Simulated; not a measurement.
System: LiO, space group P6_3/mmc, 8 atoms in the cell, relaxed with r2SCAN.

```cif
data_structure
_symmetry_space_group_name_H-M 'P 1'
_symmetry_Int_Tables_number 1
_cell_length_a 3.1118
_cell_length_b 3.1118
_cell_length_c 7.5954
_cell_angle_alpha 90.000
_cell_angle_beta 90.000
_cell_angle_gamma 120.000
_cell_volume 63.70
loop_
_atom_site_label
_atom_site_type_symbol
_atom_site_fract_x
_atom_site_fract_y
_atom_site_fract_z
_atom_site_occupancy
Li1 Li 0.00000 0.00000 0.00000 1
Li2 Li 0.00000 0.00000 0.50000 1
Li3 Li 0.33333 0.66667 0.25000 1
Li4 Li 0.66667 0.33333 0.75000 1
O1 O 0.33333 0.66667 0.64940 1
O2 O 0.66667 0.33333 0.14940 1
O3 O 0.66667 0.33333 0.35060 1
O4 O 0.33333 0.66667 0.85060 1
```

Level of theory: PBE, built-in PAW set, no spin polarisation, no spin-orbit coupling, 12×12×4 k mesh, 420 eV cutoff.

Predict the main features of the band structure and density of states. The path is Γ–M–K–Γ–A–L–H–A|L–M|H–K.

A semiconductor. The gap along this path is 2.23 eV, from the valence-band top between Γ and M to the conduction-band bottom at Γ; the smallest direct gap, at Γ, is only slightly larger at 2.24 eV. At Γ the top valence band lies only 0.01 eV lower. The top valence band spans 1.3 eV and the lowest conduction band 1.5 eV. The direct gaps are 2.24 eV at Γ, 3.95 eV at L and 3.54 eV at A.

LDA, GGA and most meta-GGA functionals understate gaps. The cell is at 4 GPa in this functional. The cell comes from a database of computed structures, and whether it is the stable form of this composition wasn't checked.

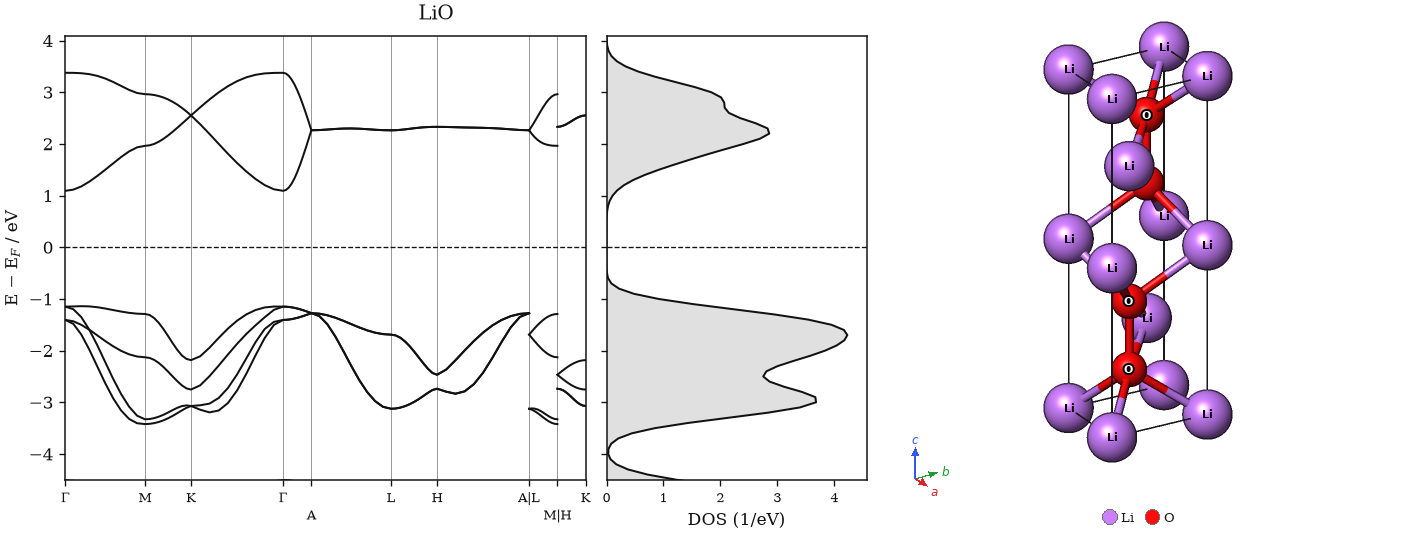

Band structure and density of states, beside the structure. Energies are counted from the Fermi level. The DOS curve is built from the levels of the k mesh with Gaussians 0.55 eV wide, which also blur the band edges; ripples of that width can come from the mesh.

Cost: the PBE band structure behind this (8 atoms in its input) needed 2.2 s on 4 threads of Arm Neoverse V1, with a peak memory of 0.39 GiB. The command was `dft run input.yaml --threads 4 --pin off --max-ram 5529MiB --backend cpu --events-out ev --progress --plain --runs-dir out`. The host was shared, so the time is rough. The program was a development build.
